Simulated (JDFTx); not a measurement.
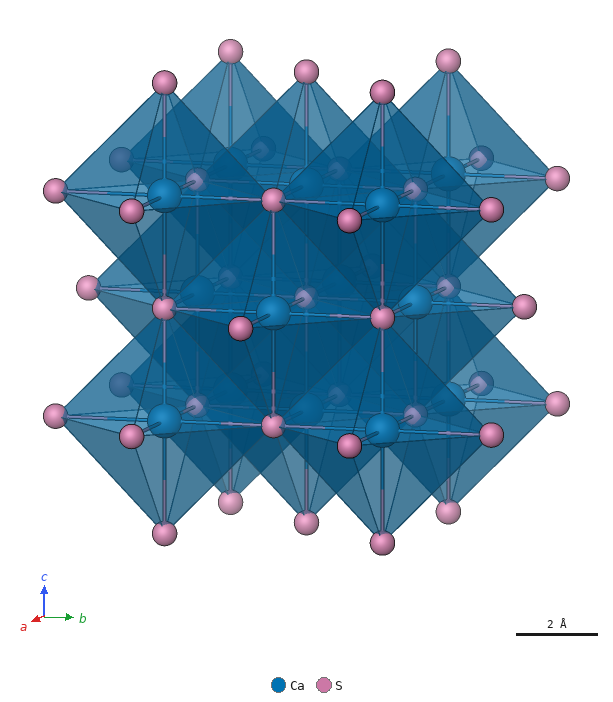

**Figure 1.** The structure as given in the input (polyhedral view of the cell 4 times as large as that of the calculation, set on its symmetry axes, seen slightly off an axis; polyhedra are completed across the faces of the cell). An atom can appear more than once, as a periodic image.

Run report: CaS, band-structure run

System: CaS (Fm-3m, 2 atoms in the cell).
Method: Kohn-Sham DFT of a periodic cell, LDA, PseudoDojo-SR-LDA-0.4.1-standard, no spin polarisation (JDFTx 1.7.0 (patched build)).

The structure derives from an entry of the Crystallography Open Database.

What the program printed:
```
*************** JDFTx 1.7.0 (patched build) ***************

Input parsed successfully to the following command list (including defaults):
[... the input with its defaults ...]

---------- Initializing the Grid ----------
R =
[            0      5.37249      5.37249  ]
[      5.37249            0      5.37249  ]
[      5.37249      5.37249            0  ]
unit cell volume = 310.14
G =
[  -0.584755   0.584755   0.584755  ]
[   0.584755  -0.584755   0.584755  ]
[   0.584755   0.584755  -0.584755  ]
Minimum fftbox size, Smin = [  60  60  60  ]
Chosen fftbox size, S = [  60  60  60  ]

---------- Initializing tighter grid for wavefunction operations ----------
R =
[            0      5.37249      5.37249  ]
[      5.37249            0      5.37249  ]
[      5.37249      5.37249            0  ]
unit cell volume = 310.14
G =
[  -0.584755   0.584755   0.584755  ]
[   0.584755  -0.584755   0.584755  ]
[   0.584755   0.584755  -0.584755  ]
Minimum fftbox size, Smin = [  44  44  44  ]
Chosen fftbox size, S = [  48  48  48  ]

---------- Exchange Correlation functional ----------
Initalized Slater LDA exchange.
Initalized Perdew-Wang LDA correlation.

---------- Setting up pseudopotentials ----------
Width of ionic core gaussian charges (only for fluid interactions / plotting) set to 0

Reading pseudopotential file 'pseudo/Ca.upf':
  'Ca' pseudopotential, 'SLA  PW   NOGX NOGC' functional
  Generated using ONCVPSP code by D. R. Hamann
  10 valence electrons, 3 orbitals, 6 projectors, 1001 radial grid points, with lMax = 2
    3S    l: 0   occupation:  2.0   eigenvalue: -1.721060
    3P    l: 1   occupation:  6.0   eigenvalue: -1.028448
    4S    l: 0   occupation:  2.0   eigenvalue: -0.142010
  Core radius for overlap checks: 1.78 bohrs.

Reading pseudopotential file 'pseudo/S.upf':
  'S' pseudopotential, 'SLA  PW   NOGX NOGC' functional
  Generated using ONCVPSP code by D. R. Hamann
  6 valence electrons, 2 orbitals, 6 projectors, 1001 radial grid points, with lMax = 2
    3S    l: 0   occupation:  2.0   eigenvalue: -0.635064
    3P    l: 1   occupation:  4.0   eigenvalue: -0.261175
  Core radius for overlap checks: 1.67 bohrs.

Initialized 2 species with 2 total atoms.

Folded 50 k-points by 1x1x1 to 50 k-points.

---------- Setting up k-points, bands, fillings ----------
No reducable k-points.
Computing the number of bands and number of electrons
Calculating initial fillings.
nElectrons:  16.000000   nBands: 14   nStates: 50

----- Setting up reduced wavefunction bases (one per k-point) -----
average nbasis = 3197.600 , ideal nbasis = 3199.668

---------- Setting up ewald sum ----------
Optimum gaussian width for ewald sums = 2.440093 bohr.
Real space sum over 1331 unit cells with max indices [  5  5  5  ]
Reciprocal space sum over 2197 terms with max indices [  6  6  6  ]

---------- Allocating electronic variables ----------
Reading n from file 'run.n' ... done
Initializing wave functions:  linear combination of atomic orbitals
Note: number of bands (14) exceeds available atomic orbitals (9)

----------- Band structure minimization -------------
Minimization will be done independently for each quantum number.

---- Minimization of quantum number:     0  [ +0.0000000 +0.0000000 +0.0000000 ]  0.040000000 ----
BandDavidson: Iter:   0  Eband: +0.080093793288097
BandDavidson: Iter:   1  Eband: +0.025836956864293  dEband: -5.425684e-02
BandDavidson: Iter:   2  Eband: +0.011366323038257  dEband: -1.447063e-02
BandDavidson: Iter:   3  Eband: +0.003226295489113  dEband: -8.140028e-03
[... 1002 lines of inner loops ...]
BandDavidson: Iter:  17  Eband: +0.002196823972945  dEband: -1.402653e-06
BandDavidson: Iter:  18  Eband: +0.002196144079684  dEband: -6.798933e-07
BandDavidson: Converged (dEband<1.000000e-06)
	FillingsUpdate:  mu: +0.255713718  nElectrons: 16.000000

Dumping 'bands.eigStats' ...
	eMin: -1.211567 at state 20 ( [ +0.000000 +0.000000 +0.000000 ] spin 0 )
	HOMO: +0.215327 at state 20 ( [ +0.000000 +0.000000 +0.000000 ] spin 0 )
	mu  : +0.255714
	LUMO: +0.294039 at state 49 ( [ +0.500000 +0.000000 +0.500000 ] spin 0 )
	eMax: +0.552237 at state 34 ( [ +0.500000 +0.291667 -0.291667 ] spin 0 )
	HOMO-LUMO gap: +0.078711
	Optical gap  : +0.108991 at state 49 ( [ +0.500000 +0.000000 +0.500000 ] spin 0 )
Done!
```

This output came from the following input.

The input:
```
lattice \
    0.0000000000     5.3724913723     5.3724913723 \
    5.3724913723     0.0000000000     5.3724913723 \
    5.3724913723     5.3724913723     0.0000000000
coords-type Cartesian
ion Ca     0.0000000000     0.0000000000     0.0000000000 1
ion S      5.3724913723     5.3724913723     5.3724913723 1

ion-species pseudo/Ca.upf
ion-species pseudo/S.upf
elec-cutoff 36 288
elec-ex-corr lda-PW
elec-smearing Fermi 0.0018374661
elec-n-bands 14
electronic-minimize nIterations 30 energyDiffThreshold 1e-06
davidson-band-ratio 1.3
forces-output-coords Cartesian
include path.kpoints
symmetries none
fix-electron-density run.$VAR

dump-name bands.$VAR
dump End Ecomponents EigStats BandEigs Kpoints Forces
```

File path.kpoints:
```
kpoint +0.0000000000 +0.0000000000 +0.0000000000 0.020000000000
kpoint +0.0714285714 +0.0000000000 +0.0714285714 0.020000000000
kpoint +0.1428571429 +0.0000000000 +0.1428571429 0.020000000000
kpoint +0.2142857143 +0.0000000000 +0.2142857143 0.020000000000
kpoint +0.2857142857 +0.0000000000 +0.2857142857 0.020000000000
kpoint +0.3571428571 +0.0000000000 +0.3571428571 0.020000000000
kpoint +0.4285714286 +0.0000000000 +0.4285714286 0.020000000000
kpoint +0.5000000000 +0.0000000000 +0.5000000000 0.020000000000
kpoint +0.5000000000 +0.0833333333 +0.5833333333 0.020000000000
kpoint +0.5000000000 +0.1666666667 +0.6666666667 0.020000000000
kpoint +0.5000000000 +0.2500000000 +0.7500000000 0.020000000000
kpoint +0.4375000000 +0.3125000000 +0.7500000000 0.020000000000
kpoint +0.3750000000 +0.3750000000 +0.7500000000 0.020000000000
kpoint +0.3281250000 +0.3281250000 +0.6562500000 0.020000000000
kpoint +0.2812500000 +0.2812500000 +0.5625000000 0.020000000000
kpoint +0.2343750000 +0.2343750000 +0.4687500000 0.020000000000
kpoint +0.1875000000 +0.1875000000 +0.3750000000 0.020000000000
kpoint +0.1406250000 +0.1406250000 +0.2812500000 0.020000000000
kpoint +0.0937500000 +0.0937500000 +0.1875000000 0.020000000000
kpoint +0.0468750000 +0.0468750000 +0.0937500000 0.020000000000
kpoint +0.0000000000 +0.0000000000 +0.0000000000 0.020000000000
kpoint +0.0833333333 +0.0833333333 +0.0833333333 0.020000000000
kpoint +0.1666666667 +0.1666666667 +0.1666666667 0.020000000000
kpoint +0.2500000000 +0.2500000000 +0.2500000000 0.020000000000
kpoint +0.3333333333 +0.3333333333 +0.3333333333 0.020000000000
kpoint +0.4166666667 +0.4166666667 +0.4166666667 0.020000000000
kpoint +0.5000000000 +0.5000000000 +0.5000000000 0.020000000000
kpoint +0.5250000000 +0.4500000000 +0.5250000000 0.020000000000
kpoint +0.5500000000 +0.4000000000 +0.5500000000 0.020000000000
kpoint +0.5750000000 +0.3500000000 +0.5750000000 0.020000000000
kpoint +0.6000000000 +0.3000000000 +0.6000000000 0.020000000000
kpoint +0.6250000000 +0.2500000000 +0.6250000000 0.020000000000
kpoint +0.5625000000 +0.2500000000 +0.6875000000 0.020000000000
kpoint +0.5000000000 +0.2500000000 +0.7500000000 0.020000000000
kpoint +0.5000000000 +0.2916666667 +0.7083333333 0.020000000000
kpoint +0.5000000000 +0.3333333333 +0.6666666667 0.020000000000
kpoint +0.5000000000 +0.3750000000 +0.6250000000 0.020000000000
kpoint +0.5000000000 +0.4166666667 +0.5833333333 0.020000000000
kpoint +0.5000000000 +0.4583333333 +0.5416666667 0.020000000000
kpoint +0.5000000000 +0.5000000000 +0.5000000000 0.020000000000
kpoint +0.4791666667 +0.4791666667 +0.5416666667 0.020000000000
kpoint +0.4583333333 +0.4583333333 +0.5833333333 0.020000000000
kpoint +0.4375000000 +0.4375000000 +0.6250000000 0.020000000000
kpoint +0.4166666667 +0.4166666667 +0.6666666667 0.020000000000
kpoint +0.3958333333 +0.3958333333 +0.7083333333 0.020000000000
kpoint +0.3750000000 +0.3750000000 +0.7500000000 0.020000000000
kpoint +0.6250000000 +0.2500000000 +0.6250000000 0.020000000000
kpoint +0.5833333333 +0.1666666667 +0.5833333333 0.020000000000
kpoint +0.5416666667 +0.0833333333 +0.5416666667 0.020000000000
kpoint +0.5000000000 +0.0000000000 +0.5000000000 0.020000000000
```

Launch command:
```bash
jdftx -c 1 -i bands.in -o bands.out
```

Results in brief:

```json
{"quantity": "outcome", "value": "converged"}
{"quantity": "space group (tolerance 0.01 Å)", "value": "Fm-3m (225)"}
{"quantity": "electrons treated", "value": "16"}
{"quantity": "gap on the band path", "value": "2.14 eV"}
{"quantity": "hardware", "value": "1 thread of Arm Neoverse V1, 24 GiB of memory available, shared host"}
{"quantity": "wall time", "value": "65 s"}
{"quantity": "peak memory", "value": "0.09 GiB"}
```
